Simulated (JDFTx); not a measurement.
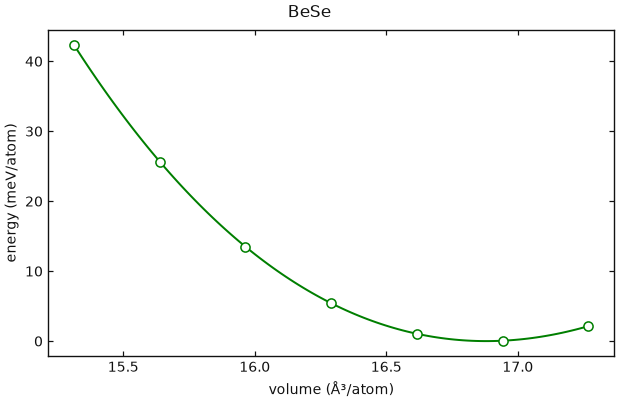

The figure shows the energy against volume for BeSe, space group F-43m (No. 216).

Cell as given: a = 3.585 Å, b = 3.585 Å, c = 3.585 Å, α = 60.00°, β = 60.00°, γ = 60.00°; 2 atoms.

Calculation (JDFTx 1.7.0 (patched build)): plane-wave DFT, no spin polarisation; energies at scaled volumes of the given cell, shape and fractions fixed, counted from the fit's minimum, third-order Birch-Murnaghan fit. Level: PBEsol.

```csv
setting,value
k mesh,9×9×9
occupations,Fermi–Dirac
smearing width,0.05 eV
potentials,PseudoDojo SR PBEsol 0.4.1 standard
wave cutoff,1197 eV
density cutoff,9578 eV
```

Question: What equilibrium volume and bulk modulus follow from the curve?

Answer: A third-order Birch–Murnaghan fit gives V0 = 16.88 Å³/atom, B0 = 79.6 GPa and B′ = 3.9.

The computed values:

```csv
volume (Å³/atom),energy (meV/atom)
15.31,42.33
15.64,25.67
15.96,13.50
16.29,5.42
16.62,1.05
16.94,0.06
17.27,2.13
```
